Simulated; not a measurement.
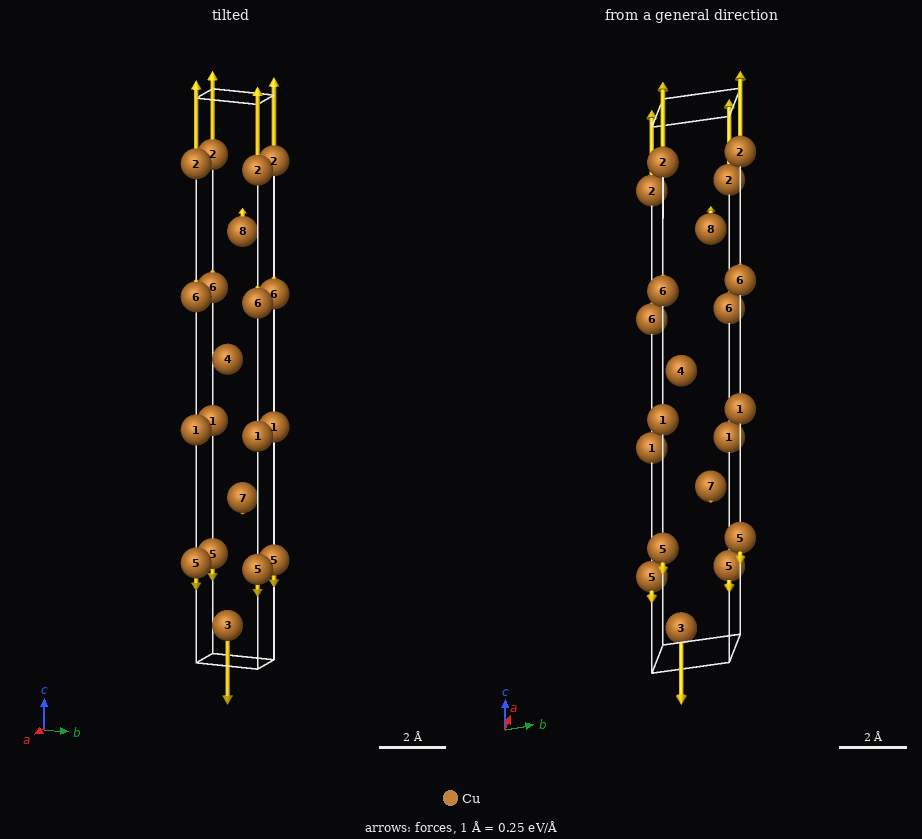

An orthographic spheres-only view of the structure, slightly off an axis and from a general direction. The edges of the simulation cell are marked. The arrows are the computed forces on the atoms.

System: Cu. Run with an electronic-structure code, DFT PBEsol, scalar-relativistic, plane waves, PAW and these settings: wavefunction cutoff 420 eV, a 21×21×3 grid in reciprocal space, Gaussian smearing of 0.15 eV, no spin polarisation.

**Do the forces show a relaxed structure?**

No. The atoms still feel forces of up to about 0.54 eV/Å, far above a usual threshold of 0.01 to 0.03 eV/Å.

The model was built from a structure listed in the Materials Project. The crystal was then opened or pressed together across a cut. It was run through an electronic-structure code as a DFT input.

Time and hardware: the PBEsol single point behind this (8 atoms in its input) took 55 s (wall time) on 2 threads of Arm Neoverse V2, with a peak memory of 1 GiB. The host was shared, so the time is rough. The program was a development build.
